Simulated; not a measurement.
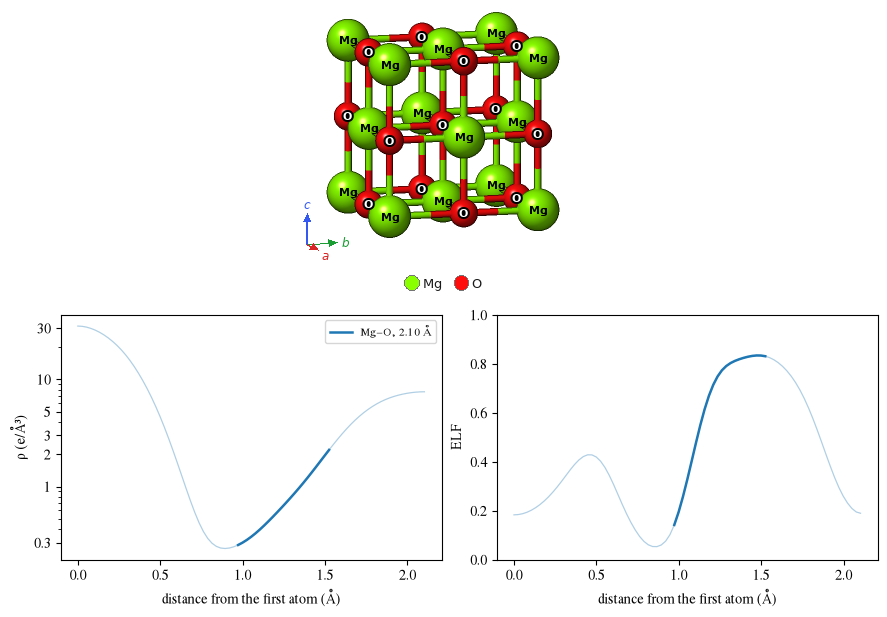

Figure 1: MgO. Valence charge density (pseudo) and electron localisation function along straight lines between neighbouring atoms. Thin, pale parts lie inside the atomic spheres. The structure is drawn too.

Space group Fm-3m.

Computed with DFT PBEsol, scalar-relativistic, plane waves, PAW.

In a PAW calculation such maps are meaningful between the atoms, not at the nuclei.

```
Mg O
1.0
     4.20533    0.00000    0.00000
     0.00000    4.20533    0.00000
     0.00000    0.00000    4.20533
Mg O
4 4
Direct
  0.00000 0.00000 0.00000
  0.50000 0.50000 0.00000
  0.50000 0.00000 0.50000
  0.00000 0.50000 0.50000
  0.50000 0.00000 0.00000
  0.00000 0.50000 0.00000
  0.00000 0.00000 0.50000
  0.50000 0.50000 0.50000
```

What kind of bonding do the profiles show?

Answer. Mg–O (2.10 Å): the density is about 0.34 e/Å³ at the midpoint; the ELF peaks at about 0.85 in the valence shell of O, 0.6 Å from its nucleus, and is about 0.35 at the midpoint; an ionic contact with no shared pair.

The PBEsol cell relaxation behind this (2 atoms in its input) needed 8.8 s of wall time on one thread of Arm Neoverse N1, with a peak memory of 0.26 GiB. The command was `dft run input.yaml --threads 1 --pin off --max-ram 3072MiB --backend cpu --events-out ev --progress --plain --runs-dir out`. The host was shared, and the program was a development build.
